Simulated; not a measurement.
A series of calculations on LiBr

## 1. Vibrations

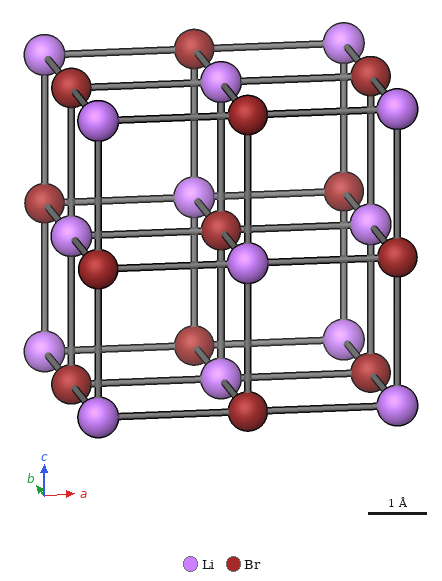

Normal modes of a crystal of LiBr relaxed at 3 GPa, space group Fm-3m (No. 225), at the zone centre. The picture is a ball-and-stick view of the conventional cell (4 times the calculation's cell), seen slightly off an axis. Lengths and directions refer to the drawn axes.

The calculation used DFT PBEsol, scalar-relativistic, plane waves, PAW. Set-up: plane-wave cutoff 420 eV; k-point mesh 8 × 8 × 8; occupations fixed; target pressure 3 GPa; no spin polarisation.

Frequencies are those without the non-analytic (LO–TO) term.

### Which optical modes does it have, at what frequencies, and is it stable there?

The calculation's cell holds 2 atoms, so there are 3 optical modes, in 1 level. The optical modes span T₁u. No level is unstable.

```
level  symmetry  frequency (cm⁻¹)         activity
    1       T₁u               231  infrared-active
```

The modes drawn as arrows (one member of each degenerate set):

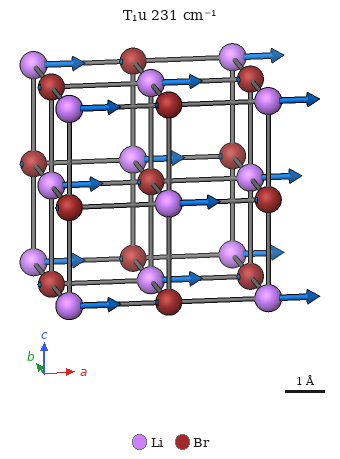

## 2. Vibrations

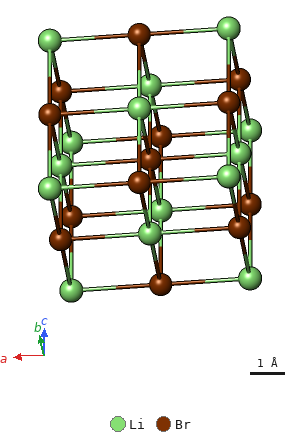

Phonons of solid LiBr at 1.02 times its rest volume, at the zone centre. Style: ball-and-stick. Shown: the conventional cell (4 times the calculation's cell), from a free direction. Lengths and directions refer to the drawn axes.

Theory: DFT PBEsol, scalar-relativistic, plane waves, PAW. Settings: plane-wave cutoff 420 eV; k-point mesh 8 × 8 × 8; occupations fixed; no spin polarisation.

Frequencies are those without the non-analytic (LO–TO) term.

Q: Which optical modes does it have, at what frequencies, and is it stable there?

A: The calculation's cell holds 2 atoms, so there are 3 optical modes, in 1 level. The optical modes span T₁u. No level is unstable.

```
level  symmetry  frequency (cm⁻¹)         activity
    1       T₁u               167  infrared-active
```

The modes drawn as arrows (one member of each degenerate set):

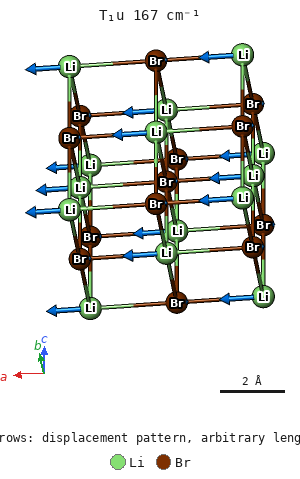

## 3. One mode

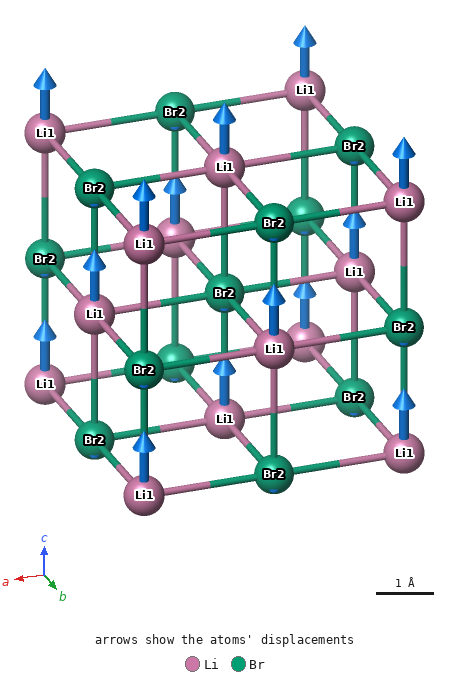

One vibrational mode of solid LiBr relaxed at 15 GPa at the zone centre. The blue arrows are the displacements of the atoms (eigenvector over the root of the mass), of arbitrary overall length and sign. The picture is a ball-and-stick view of the conventional cell (4 times the calculation's cell), seen from a free direction. Lengths and directions refer to the drawn axes.

Theory: DFT PBEsol, scalar-relativistic, plane waves, PAW. Settings: plane-wave cutoff 420 eV; k-point mesh 8 × 8 × 8; occupations fixed; target pressure 15 GPa; no spin polarisation.

Frequencies are those without the non-analytic (LO–TO) term.

### Give the symmetry, activity and frequency of this mode.

This is the T₁u mode (triply degenerate; one member of the set is drawn) at 350 cm⁻¹, the only optical level, infrared-active by symmetry. The Li sublattice moves against the Br sublattice, along c; it stretches short Br–Li bonds (2.46 Å); the kinetic energy is shared as Li 92 %, Br 8 %. Its infrared intensity is 14 (D/Å)²/amu for the set. The value is the transverse one; the longitudinal partner lies at 450 cm⁻¹.

## 4. One mode

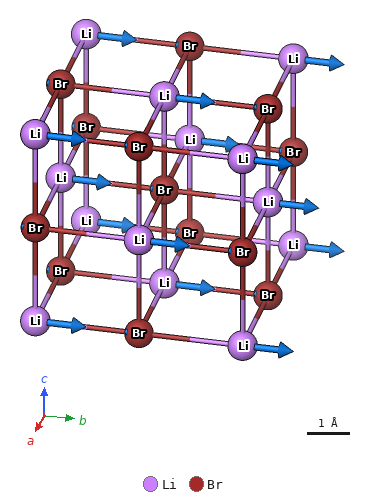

One vibrational mode of crystalline LiBr relaxed at 8 GPa at the zone centre. The blue arrows give the relative displacements of the atoms. Style: ball-and-stick. Shown: the conventional cell (4 times the calculation's cell), from a free direction. Lengths and directions refer to the drawn axes.

Level of theory: DFT PBEsol, scalar-relativistic, plane waves, PAW. Settings: plane-wave cutoff 420 eV; k-point mesh 8 × 8 × 8; occupations fixed; target pressure 8 GPa; no spin polarisation.

Frequencies are those without the non-analytic (LO–TO) term.

Describe the mode and give its frequency.

Answer. This is the T₁u mode (triply degenerate; one member of the set is drawn) at 8.70 THz, the only optical level, infrared-active by symmetry. The Li sublattice moves against the Br sublattice, along b; it stretches short Br–Li bonds (2.54 Å); the kinetic energy is shared as Li 92 %, Br 8 %. Its infrared intensity is 15 (D/Å)²/amu for the set. The value is the transverse one; the longitudinal partner lies at 407 cm⁻¹.

## 5. Softest mode

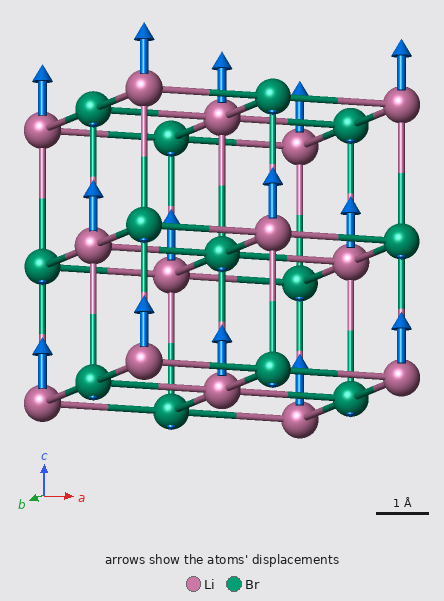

The lowest optical mode of crystalline LiBr, space group Fm-3m (No. 225), at the zone centre. The blue arrows give the relative displacements of the atoms. A ball-and-stick model of the conventional cell (4 times the calculation's cell), seen from a free direction. Lengths and directions refer to the drawn axes.

Computed with DFT PBEsol, scalar-relativistic, plane waves, PAW.

Input file:
```yaml
crystal:
  lattice:
    - [0.0, 2.7055163912, 2.7055163912]
    - [2.7055163912, 0.0, 2.7055163912]
    - [2.7055163912, 2.7055163912, 0.0]
  atoms:
    - { symbol: Li, position: [0.0, 0.0, 0.0] }
    - { symbol: Br, position: [0.5, 0.5, 0.5] }
basis:
  ecutwfc: 420
kpoints:
  mp_grid: { grid: [8, 8, 8] }
hamiltonian:
  xc: pbesol
scf:
  occupations: { method: fixed }
output:
  eigenvalues: true
phonons:
  method: dfpt
  dielectric: true
  rigid_motions: translations
  eigenvectors: true
```

Command:
```bash
dft run input.yaml --threads 1 --pin off --max-ram 1228MiB --backend cpu --events-out ev --progress --plain --runs-dir out
```

Frequencies are those without the non-analytic (LO–TO) term.

Q: Is this crystal at a minimum with respect to the drawn distortion?

A: Yes: this softest mode has a real frequency, and so have all others here. That speaks for this wave vector alone: the rest of the zone isn't judged here. This is the T₁u mode (triply degenerate; one member of the set is drawn) at 5.37 THz, the only optical level, infrared-active by symmetry. The Li sublattice moves against the Br sublattice, along c; it stretches short Br–Li bonds (2.71 Å); the kinetic energy is shared as Li 92 %, Br 8 %. Its infrared intensity is 16 (D/Å)²/amu for the set. The value is the transverse one; the longitudinal partner lies at 337 cm⁻¹.

Time and hardware: 5 timed runs behind this (PBEsol phonon) needed 33 to 65 s of wall time each (median 45 s), on one thread (processor not recorded). The program was a development build.
